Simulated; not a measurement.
Given this structure:

```cif
data_structure
_symmetry_space_group_name_H-M 'I m -3 m'
_symmetry_Int_Tables_number 229
_cell_length_a 3.1676
_cell_length_b 3.1676
_cell_length_c 3.1676
_cell_angle_alpha 90.000
_cell_angle_beta 90.000
_cell_angle_gamma 90.000
_cell_volume 31.78
loop_
_atom_site_label
_atom_site_type_symbol
_atom_site_symmetry_multiplicity
_atom_site_Wyckoff_symbol
_atom_site_fract_x
_atom_site_fract_y
_atom_site_fract_z
_atom_site_occupancy
Mo1 Mo 2 a 0.00000 0.00000 0.00000 1
```

> What crystal do these data define?

The element is molybdenum. The atoms follow space group Im-3m (No. 229); the Bravais lattice is body-centred cubic. The arrangement is known as body-centred cubic (W type). The cell holds two atoms. Mo is coordinated by eight Mo in a cubic arrangement at 2.74 Å. Some metal-metal contacts may not be counted. The bonds build a three-dimensional framework.

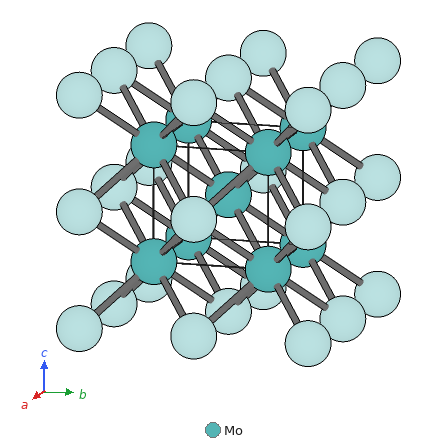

Structure drawing (ball-and-stick), viewed slightly off an axis. The box is the conventional unit cell; atoms on or close to its faces, edges and corners are drawn wherever they repeat. Atoms just outside the outline that bond to atoms inside are added, in fainter colours.

Its origin is a structure listed in the Materials Project. Earlier steps of the study may have refined or changed the cell and positions. It was the input of a calculation with the program.

Timing: the r2SCAN single point behind this took 1.4 s of wall time on one thread (processor not recorded). The program was a development build.
